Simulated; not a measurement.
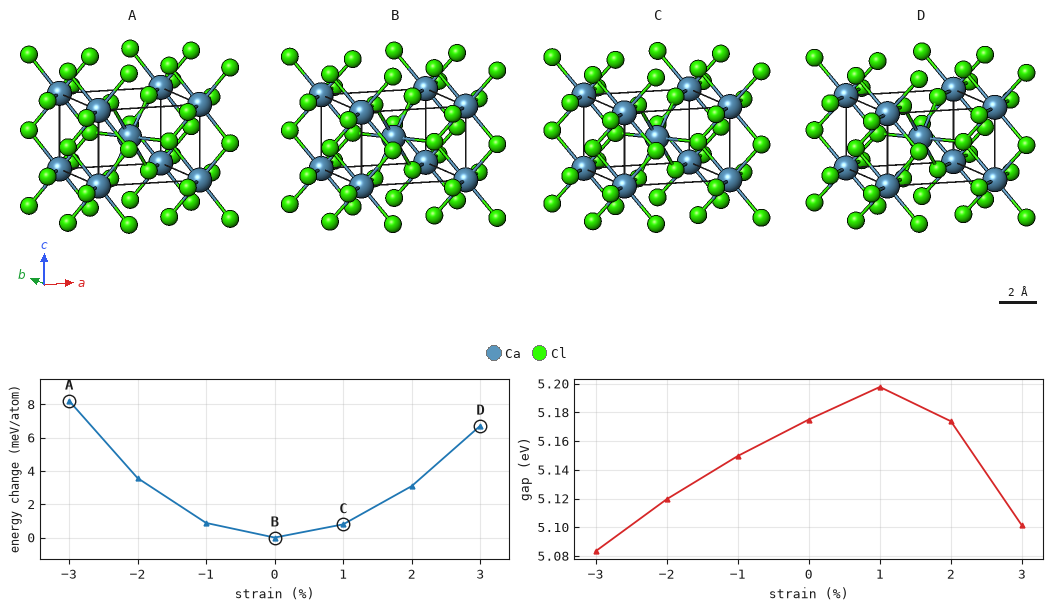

Members of a series of calculations on a crystal of CaCl$_{2}$ (set up in Pnnm), marked on the first curve. The picture is a ball-and-stick view of the cell of the calculation, seen slightly off an axis.

Method: DFT LDA, scalar-relativistic, plane waves, PAW. Settings: plane-wave cutoff 420 eV; k-point mesh 4 × 4 × 6; occupations gaussian; smearing width 0.02 eV; no spin polarisation.

Describe the series.

Answer. Biaxial strain in the a–b plane, c and atoms relaxed. A (strain −3.0 %): energy change 8.2 meV/atom, volume 24.74 Å³ per atom, gap 5.08 eV. B (strain 0.0 %): energy change 0.0 meV/atom, volume 25.62 Å³ per atom, gap 5.18 eV. C (strain 1.0 %): energy change 0.8 meV/atom, volume 25.95 Å³ per atom, gap 5.20 eV. D (strain 3.0 %): energy change 6.7 meV/atom, volume 26.68 Å³ per atom, gap 5.10 eV. The rest compares A with D. The drawn cell changes as follows: a 5.843 → 6.204 Å (+6.2 %), b 6.118 → 6.496 Å (+6.2 %), c 4.153 → 3.972 Å (−4.4 %); the volume changes by +7.8 %. Some distances before and after: Ca–Cl 2.636 → 2.719 Å, Ca–Cl 2.674 → 2.681 Å.

Wall time of the runs with 6 atoms in the input, where recorded: LDA single point, 10 s; LDA cell relaxation (6 runs), 37 to 61 s each. They ran on one thread of Arm Neoverse V1. Each time covers all that its run computed. The hosts were shared with other jobs. The program was a development build.
